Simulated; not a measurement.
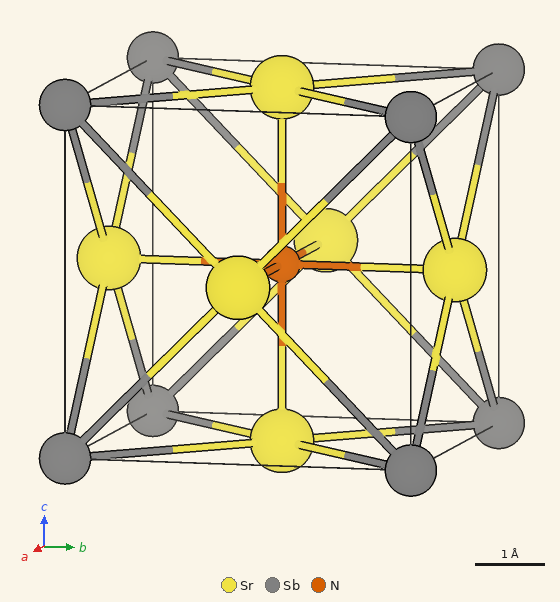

The starting point is a crystal of Sr₃SbN (built on the database structure type) at its r2SCAN-relaxed geometry. A ball-and-stick model of the cell of the calculation, seen slightly off an axis.

Level of theory: DFT, HSE06, plane waves, PAW. Settings: plane-wave cutoff 420 eV; k-point mesh 4 × 4 × 4; occupations fixed; no spin polarisation.

The variant: The cell is strained by +1.5 % along [1 −1 0], −1.5 % along [1 1 0], none along the third axis (volume 0.0 %). The atoms were relaxed with r2SCAN under that strain, and this is a single point on that geometry.

The input:
```yaml
crystal:
  lattice:
    - [5.1864615335, -0.0770189538, 0.0]
    - [-0.0770189538, 5.1864615335, 0.0]
    - [0.0, 0.0, 5.1864615335]
  atoms:
    - { symbol: Sr, position: [0.0, 0.5, 0.5] }
    - { symbol: Sr, position: [0.5, 0.5, 0.0] }
    - { symbol: Sr, position: [0.5, 0.0, 0.5] }
    - { symbol: Sb, position: [0.0, 0.0, 0.0] }
    - { symbol: "N", position: [0.5, 0.5, 0.5] }
kpoints:
  mp_grid: { grid: [4, 4, 4] }
  band_path:
    path: [[0.0, 0.0, 0.0], [0.0, 0.5, 0.0], [0.5, 0.5, 0.0], [0.5, 0.5, 0.5]]
    npoints: 1
hamiltonian:
  xc: hse06
scf:
  occupations: { method: fixed }
  n_extra_bands: 5
output:
  forces: true
  stress: true
  eigenvalues: true
  write_density: true
  write_potential: true
  elf: true
  volumetric_format: npy
```

Launched with:
```bash
dft run input.yaml --threads 4 --pin off --max-ram 4608MiB --backend cpu --events-out ev --progress --plain --runs-dir out
```

What is the effect?

Answer. Some distances before and after: Sb–Sr 3.667 → 3.613 to 3.722 Å. The space group (tolerance 0.01 Å) goes from Pm-3m (No. 221) to Cmmm (No. 65). Energy change: +3.1 meV per atom. The pressure goes from −0.2 to −0.2 GPa. The principal stresses (compression positive) are 1.0 GPa along [1 1 0], −0.2 GPa along c, −1.4 GPa along [1 −1 0]. All forces vanish by symmetry. The band gap: 0.98 eV before, 0.94 eV after.

The changed structure in the same view:

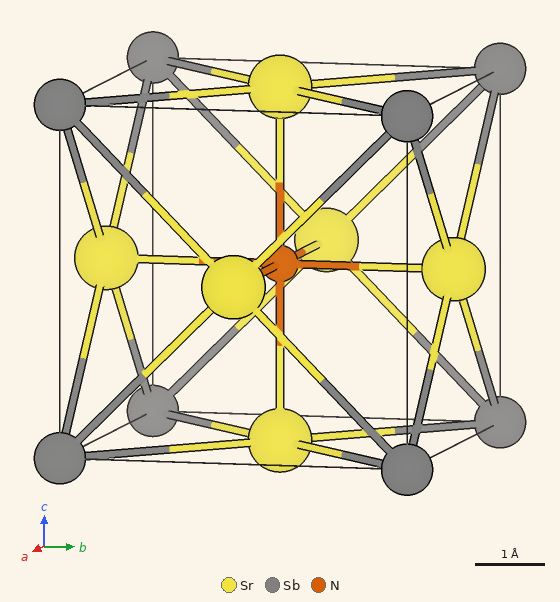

Timing: of two timed runs behind this (HSE06 single point; inputs of 5 atoms), the shorter needed 45 s of wall time and the longer 65 s, on 4 threads of Arm Neoverse V1. The hosts were shared with other jobs. The program was a development build.
